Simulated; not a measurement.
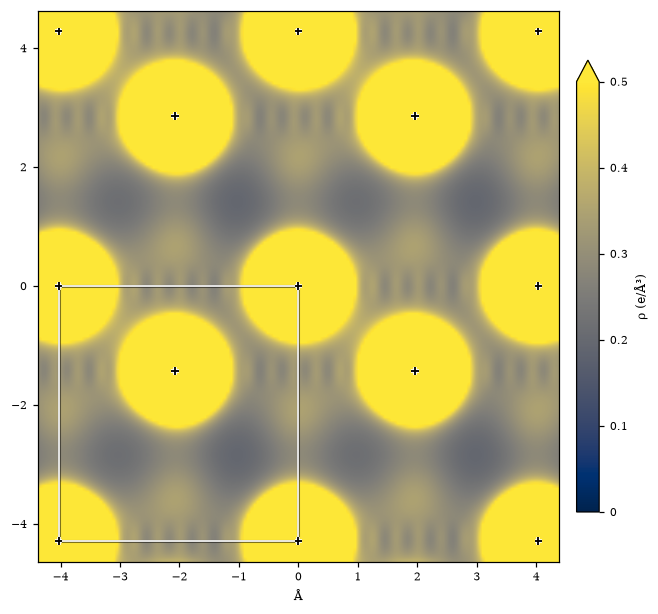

The valence electron density on a plane through atoms (crosses mark nuclei in the plane).

Level of theory: DFT r2SCAN, scalar-relativistic, plane waves, PAW.

Candidates:
A. Si2W, a = 3.21 Å, b = 3.21 Å, c = 7.80 Å, α = 90.00°, β = 90.00°, γ = 90.00°. Space group I4/mmm.
B. Co, a = 2.47 Å, b = 2.47 Å, c = 4.03 Å, α = 90.00°, β = 90.00°, γ = 120.00°. Space group P-3m1; a cell that goes back to a database of computed crystals (as listed there, or changed since), not necessarily the ambient phase; spin-polarised.
C. Co3Si, a = 4.91 Å, b = 4.91 Å, c = 4.06 Å, α = 90.00°, β = 90.00°, γ = 120.00°. Space group P6₃/mmc; a cell that goes back to a database of computed crystals (as listed there, or changed since), not necessarily the ambient phase; spin-polarised.

> Which candidate gave the map?

Candidate B: Co on the (110) plane of the conventional cell, which holds Co. Co–Co (2.43 Å): the density is about 0.38 e/Å³ at the midpoint. Co–Co (2.52 Å): ρ is about 0.32 e/Å³ halfway.

Cost: of two of the runs behind this (r2SCAN cell relaxation; inputs of 2 to 3 atoms), the shorter took 3.9 min of wall time and the longer 5.1 min, on one thread of Arm Neoverse V1 or Arm Neoverse V2. The hosts were shared, and the program was a development build.
